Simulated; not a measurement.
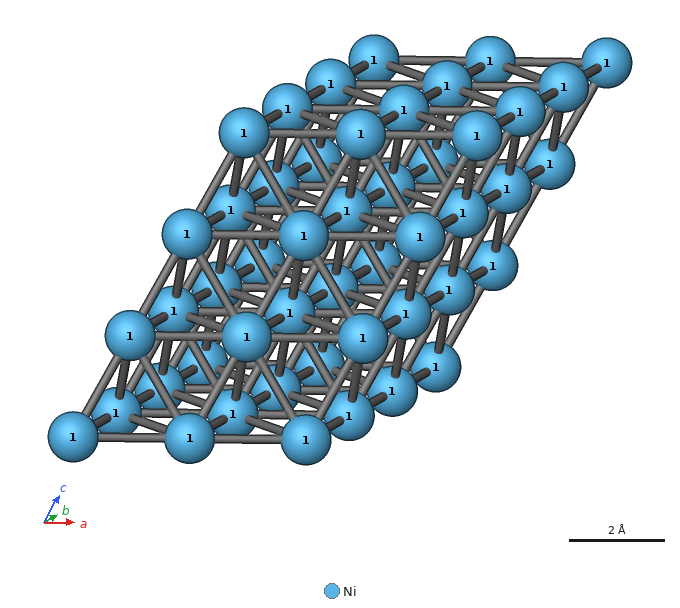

Figure 1. The input geometry (ball-and-stick view of the cell of the calculation, repeated 2 × 3 × 3, seen at an oblique angle; atoms are numbered from 1 in the order of the input). Near neighbours in the crystal (not all of them lie inside the picture): Ni has 12 Ni at 2.49 to 2.51 Å.

## Field-gradient calculation, with input and output: Ni

System: Ni (R-3m, 1 atom in the cell).
Method: DFT, LDA, PAW with the program's default frozen-core files, scalar-relativistic, spin-polarised.

The structure derives from an entry of the Crystallography Open Database. It belongs to a series of runs on one base structure; here: equal xy, yz and zx shear strains of -1 %, PAW files. Figures and captions count atoms from 1; the log counts them from 0 in places.

## Input
```yaml
crystal:
  lattice:
    - [-0.0176795, 1.75911025, 1.75911025]
    - [1.75911025, -0.0176795, 1.75911025]
    - [1.75911025, 1.75911025, -0.0176795]
  atoms:
    - { symbol: Ni, position: [0.0, 0.0, 0.0], spin: 1.5 }
magnetization:
  spin_polarized: true
kpoints:
  mp_grid: { grid: [20, 20, 20] }
scf:
  occupations: { method: fermi_dirac, width: 0.05 }
hamiltonian:
  xc: lda
  pseudopotentials: { kind: paw }
output:
  forces: true
  stress: true
  eigenvalues: true
  efg: { contact_densities: true }
  write_density: true
  write_potential: true
  elf: true
  volumetric_format: npy
```

Machine: 1 thread of Arm Neoverse V1, 24 GiB of memory available, shared host.

Run as:
```bash
dft run input.yaml --threads 1 --pin off --max-ram 3072MiB --backend cpu --events-out ev --progress --plain --runs-dir out
```

## The program's output
```
Engine: dft, aarch64-unknown-linux-gnu
Pseudopotentials: kind: paw
Pseudopotential: Ni, paw, valence charge 18, recommended cutoff 420 eV (normal), Ni.paw
Functional definition: SPW92
  exchange = slater_x
  correlation = pw_c
Crystal: 1 atoms, lattice volume = 11.051 Å³
Basis set: ecut = 420 eV, 205 PW (Γ)
Bands: 14, of which v1, the nominal top of the filled ones, is band 9 counted from 1 (8 counted from 0)
Symmetry: 12 space group operations
Space group: R-3m (ITA 166), of the structure as read, at distance tolerance 2.2e-5 Å
Magnetic group: BNS 166.97 (UNI 1327), of the structure as read, at distance tolerance 2.2e-5 Å
k-points: 781 of 8000
Non-local potential: Ni, projectors of the file, l = 0: 3, l = 1: 2, l = 2: 3, l = 3: 1
PAW form: soft (Blöchl's): semilocal exchange-correlation on the pseudo side does not see the compensation charge
PAW frozen core: Ni, regenerated for the run's functional, and the local potential with it (the file was generated under x = pbe(κ = 0.804, μ = 0.2195149727645171), c = pbe(β = 0.06672455060314922))
PAW one-centre angular grid: Ni, 590 points (default); XC on 64 Gauss nodes
Initial density: superposition of atomic densities (chi_scale 0.1, normalization cell)
Starting moments: Σ|m| = 1.5 μB on 1 of 1 site
Initial wavefunctions: pseudopotential atomic-orbital guess
Functional: x = slater, c = lda
SCF iter   1: F=—  HF=-5772.736876 eV  |F-HF|=—  |Δ(HF+E_count)|=         —  Δρ=1.21e-1 (↑1.21e-1 ↓3.24e-2)  dr2=9.68e-1  dr2_m=4.08e-1  M=0.895 μB ∫|m|=0.947 μB  β_m=0.30  ethr=3.10e-3  ⟨swp⟩=5.8  Hψ=115028  notcnv=0
Mixer restart at iter 1: flushing history
preconditioner: auto → none  [metal: Δε(μ)=0.002 eV  Ē_g=15.666 eV  σ=0.050 eV  W_gap=0.01  n_scr=0 (ndim 8)  ℏωp=35.3 eV  f_vac=0.000  D(μ)=1.30/eV (n_scr^D=14)]
SCF iter   2: F=—  HF=-5772.461153 eV  |F-HF|=—  |Δ(HF+E_count)|=   2.76e-1  Δρ=1.06e-1 (↑3.26e-2 ↓1.06e-1)  dr2=3.89e-1  dr2_m=4.39e-1  M=0.754 μB ∫|m|=0.805 μB  β_m=0.29  ethr=3.10e-3  ⟨swp⟩=2.9  Hψ=52531  notcnv=0  defer=542
SCF iter   3: F=—  HF=-5772.745704 eV  |F-HF|=—  |Δ(HF+E_count)|=   2.85e-1  Δρ=5.86e-2 (↑4.65e-2 ↓5.86e-2)  dr2=9.76e-3  dr2_m=2.77e-1  M=0.746 μB ∫|m|=0.802 μB  β_m=0.14  ethr=2.16e-3  ⟨swp⟩=2.6  Hψ=38508  notcnv=0  defer=552
SCF iter   4: F=—  HF=-5772.985017 eV  |F-HF|=—  |Δ(HF+E_count)|=   2.39e-1  Δρ=4.15e-2 (↑4.05e-2 ↓4.15e-2)  dr2=7.96e-4  dr2_m=1.69e-1  M=0.710 μB ∫|m|=0.769 μB  β_m=0.38  ethr=5.42e-5  ⟨swp⟩=2.5  Hψ=47145  notcnv=0  defer=631
SCF iter   5: F=—  HF=-5773.306846 eV  |F-HF|=—  |Δ(HF+E_count)|=   3.22e-1  Δρ=3.66e-3 (↑3.66e-3 ↓1.64e-3)  dr2=1.36e-3  dr2_m=2.77e-4  M=0.641 μB ∫|m|=0.707 μB  β_m=0.43  ethr=4.42e-6  ⟨swp⟩=2.8  Hψ=53026  notcnv=0  defer=638
SCF iter   6: F=—  HF=-5773.313758 eV  |F-HF|=—  |Δ(HF+E_count)|=   6.91e-3  Δρ=1.29e-3 (↑1.29e-3 ↓1.08e-3)  dr2=3.61e-4  dr2_m=5.87e-6  M=0.631 μB ∫|m|=0.698 μB  β_m=0.71  ethr=4.42e-6  ⟨swp⟩=1.0  Hψ=25916  notcnv=0  defer=638
SCF iter   7: F=—  HF=-5773.315696 eV  |F-HF|=—  |Δ(HF+E_count)|=   1.94e-3  Δρ=2.76e-3 (↑1.22e-3 ↓2.76e-3)  dr2=1.01e-3  dr2_m=7.04e-5  M=0.628 μB ∫|m|=0.695 μB  β_m=0.86  ethr=2.00e-6  ⟨swp⟩=1.0  Hψ=21868  notcnv=0  defer=635  recentre
SCF iter   8: F=—  HF=-5773.316132 eV  |F-HF|=—  |Δ(HF+E_count)|=   4.36e-4  Δρ=4.52e-4 (↑3.28e-4 ↓4.52e-4)  dr2=3.97e-5  dr2_m=5.98e-7  M=0.627 μB ∫|m|=0.695 μB  β_m=0.78  ethr=2.00e-6  ⟨swp⟩=2.0  Hψ=29506  notcnv=0  defer=636
SCF iter   9: F=—  HF=-5773.316193 eV  |F-HF|=—  |Δ(HF+E_count)|=   6.08e-5  Δρ=2.05e-5 (↑1.15e-5 ↓2.05e-5)  dr2=1.08e-8  dr2_m=1.75e-8  M=0.627 μB ∫|m|=0.694 μB  β_m=0.77  ethr=2.21e-7  ⟨swp⟩=2.1  Hψ=30444  notcnv=0  defer=651
SCF iter  10: F=—  HF=-5773.316193 eV  |F-HF|=—  |Δ(HF+E_count)|=   1.39e-7  Δρ=5.39e-6 (↑4.69e-6 ↓5.39e-6)  dr2=1.86e-9  dr2_m=8.40e-10  M=0.627 μB ∫|m|=0.694 μB  β_m=0.89  ethr=6.03e-11  ⟨swp⟩=2.1  Hψ=36280  notcnv=0  defer=651
SCF iter  11: F=-5773.316193 eV  HF=-5773.316193 eV  |F-HF|=5.73e-11  |Δ(HF+E_count)|=  2.25e-10  Δρ=1.41e-6 (↑3.16e-7 ↓1.41e-6)  dr2=5.21e-11  dr2_m=4.33e-11  M=0.627 μB ∫|m|=0.694 μB  ethr=1.03e-11  ⟨swp⟩=6.1  Hψ=113833  notcnv=0
SCF 1 converged in 11 iterations: F = -5773.316193 eV  dr2 = 5.21e-11
  greatest PAW one-centre occupation: 1.002 electrons in one spin orbital (limit 2), on the Ni atom at site 0 (counted from 0), in its partial waves of l = 1
```

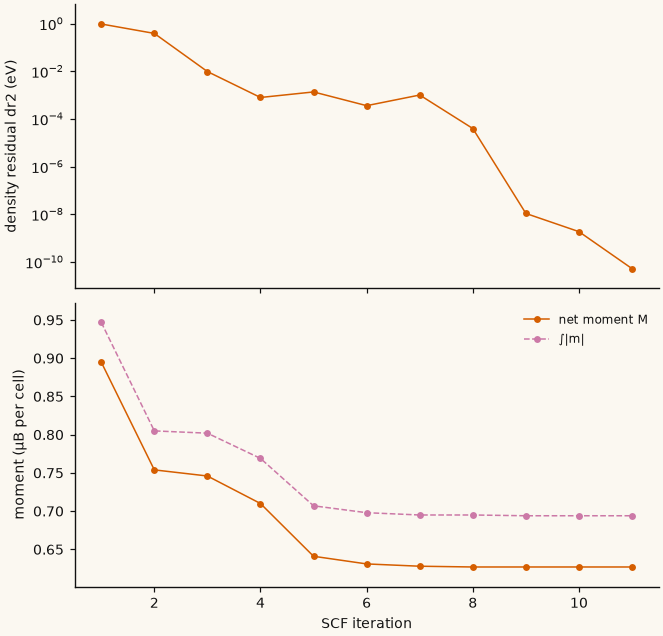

Figure 2. Convergence of the self-consistent field: density residual dr2 and magnetic moment against the SCF iteration. The residual comes down, with one marked jump up, by a factor of about 3, at step 7. The net moment goes from 0.9 to 0.6 μB per cell.

```
SCF converged after 11 iterations
Magnetization: 0.6265 μB (9.3133 up, 8.6867 down)
Absolute magnetization: 0.6947 μB (∫|ρ↑−ρ↓|, with the PAW one-centre terms)
Spin contamination: 0.0048 ħ² per cell (⟨S²⟩ above its minimum at these occupations)
Per-site moments (μB) at R_I (Å): [(0.6563586826187653, 1.0262259121293875)]
Free energy (F): -5773.316193 eV
Harris-Foulkes:  -5773.316193 eV  (|F-HF|=5.73e-11)
Internal energy: -5773.301154 eV  (E = F + TS)
E sigma→0 (E₀):  -5773.308673 eV
Entropy (-TS):   -0.015039 eV (-15.039 meV/atom)
Fermi energy:    17.355413 eV
--- Per-component energies (eV) ---
  E_band       = -294.002785
  E_kinetic    = 282.465045
  E_local      = -3464.751154  (includes V_loc(G=0)·N_el)
  E_nonlocal   = 638.471530
  E_hartree    = 1442.073382
  E_xc         = -84.362161
  E_vxc        = -109.203566  (∫ρ·V_xc dr)
  E_paw        = -1562.873667  (= ΣΔE_a)
  E_vpaw       = -525.131498  (= ΣTr[D̂ρ^β])
  E_aug_tail   = 0.000380  (compensation charges beyond the density's cutoff)
  E_ewald      = -3024.758629
  E_core_change = 0.434120  (= ΣΔE_core)
  E_smearing   = -0.015039  (= −TS)
  E_closure    = -0.000000  (closes the sum)
  Σ components = -5773.316193   (vs F -5773.316193, Δ=0.00e0)
--- Forces (eV/Å), atoms counted from 1 ---
  atom   1  Ni    -0.00000000    -0.00000000     0.00000000
  max |Σ_I F_I| component: 4.93e-32 eV/Å
--- Stress (GPa, compression-positive) ---
      -19.391477       1.128536       1.128536
        1.128536     -19.391477       1.128536
        1.128536       1.128536     -19.391477
  P = ⅓ Tr σ = -19.3915 GPa (-193.915 kbar)
--- PAW observables at the nuclei: V_zz in 10²¹ V/m², potentials from the cell's mean, atoms counted from 1 ---
  atom   1  Ni V_zz =    +0.078748   η = 0.0000   by run symmetry: allowed
            electrostatic potential = -3575.105650 V   contact ρ = 129699.377773 e/Å³   contact ρ_s (e/Å³): all electrons -1.266065, valence +0.670891
--- Band table (eV; the first three rows and the last of 1562) ---
  k-point 0 ↑: bands = ["-85.4116", "-46.1075", "-46.0921", "-46.0921", "8.3514", "14.9538", "14.9538", "15.0525", "16.1278", "16.1278", "40.7762", "44.2581", "44.2581", "45.0388"]
  k-point 1 ↑: bands = ["-85.4108", "-46.1091", "-46.0965", "-46.0928", "8.4477", "14.9337", "14.9738", "15.0700", "16.1191", "16.1192", "40.4242", "43.0081", "44.0046", "44.6905"]
  k-point 2 ↑: bands = ["-85.4086", "-46.1174", "-46.1054", "-46.0948", "8.7332", "14.8701", "15.0273", "15.1254", "16.0992", "16.0998", "38.8342", "41.9803", "43.4865", "44.1139"]
  k-point 780 ↓: bands = ["-84.5822", "-45.5601", "-45.3585", "-45.3585", "12.9951", "15.5780", "15.5780", "17.1987", "17.5279", "17.5279", "23.4816", "39.1103", "41.3249", "41.3249"]
```

## File v_z.tsv
```
# z_ang	v_es[eV]	v_tot_up[eV]	v_tot_dn[eV]
# format = dft-planar-average/11
# xc	lda
# density_cutoff_ev	1680
# datasets	Ni=:simpson_from_first_knot:soft:shift=-2658411
# lattice	-0.017679500	1.759110250	1.759110250
# lattice	1.759110250	-0.017679500	1.759110250
# lattice	1.759110250	1.759110250	-0.017679500
# sites	1
# site	28	0.000000000	0.000000000	0.000000000
0.000000	-3.154139e0	-1.796691e1	-1.789074e1
0.138212	-2.529221e0	-1.721478e1	-1.714170e1
0.276424	-7.227963e-1	-1.504786e1	-1.498256e1
0.414637	2.079274e0	-1.170365e1	-1.164868e1
0.552849	5.576068e0	-7.545213e0	-7.503804e0
0.691061	9.346128e0	-3.062394e0	-3.041093e0
0.829273	1.286555e1	1.139499e0	1.132520e0
0.967486	1.561134e1	4.449747e0	4.410409e0
1.105698	1.721689e1	6.426758e0	6.360709e0
1.243910	1.769113e1	7.030514e0	6.954010e0
1.382122	1.721689e1	6.426758e0	6.360709e0
1.520335	1.561134e1	4.449747e0	4.410409e0
1.658547	1.286555e1	1.139499e0	1.132520e0
1.796759	9.346128e0	-3.062394e0	-3.041093e0
1.934971	5.576068e0	-7.545213e0	-7.503804e0
2.073184	2.079274e0	-1.170365e1	-1.164868e1
2.211396	-7.227963e-1	-1.504786e1	-1.498256e1
2.349608	-2.529221e0	-1.721478e1	-1.714170e1
```

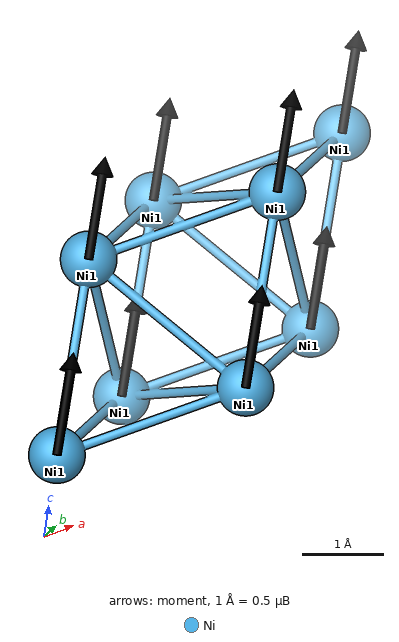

Figure 3. Magnetic moments of the sites as black arrows (ball-and-stick view of the cell of the calculation, seen slightly off an axis; atoms are numbered from 1 in the order of the input); small moments hardly show. The run is collinear, so the axis drawn is arbitrary. Site moments: Ni1 (0.66 μB). They are counted near the atoms and needn't add up to the moment of the cell.

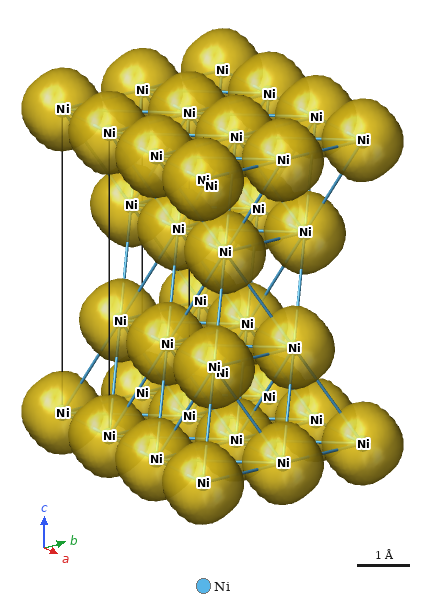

Figure 4. Isosurfaces of the spin density (up minus down) at +0.04 (yellow) and −0.04 e/Å³ (cyan), seen slightly off an axis. Sticks mark near contacts. The outline is the cell set on symmetry axes. The cell of the calculation (1 atoms) carries 0.6 μB net. Only one sign reaches the isovalue. The plotted fields are those of the smooth pseudo-waves, so they aren't physical inside the PAW spheres.

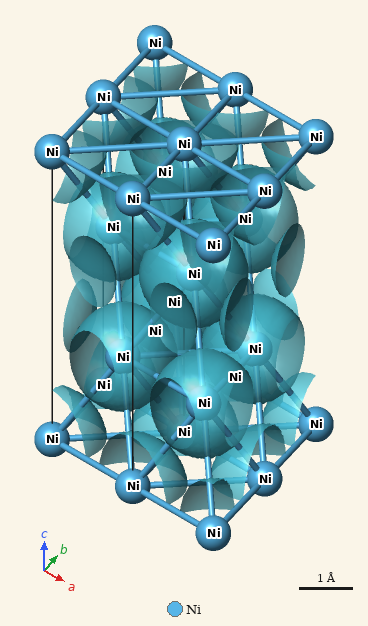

Figure 5. Isosurface of the valence electron density at 0.4 e/Å³ (cyan), seen at an oblique angle. Sticks mark near contacts. The outline is the cell set on symmetry axes. At this value the density breaks into separate islands; it holds about 90 % of the electrons treated as valence (semicore included). It is pinched off along the Ni–Ni (2.49 Å) contacts. On the grid the lowest density along these lines, outside the cores, is 0.32 e/Å³ (Ni–Ni, 2.49 Å).

## Key numbers

```csv
quantity,value
outcome,converged
space group (tolerance 0.01 Å),R-3m (166)
electrons treated,18
free energy,−5773.3162 eV
Fermi energy,17.355 eV
net moment of the cell,0.63 μB
integrated absolute moment,0.69 μB
pressure,−19.39 GPa
field gradient V_zz (10²¹ V/m²),Ni 0.0787
largest force (length of the vector),under 0.001 eV/Å
wall time,29 s
peak memory,0.5 GiB
```

## Remarks

The cell is under a tension of 19.4 GPa at this level, so it is not at its volume of zero pressure.
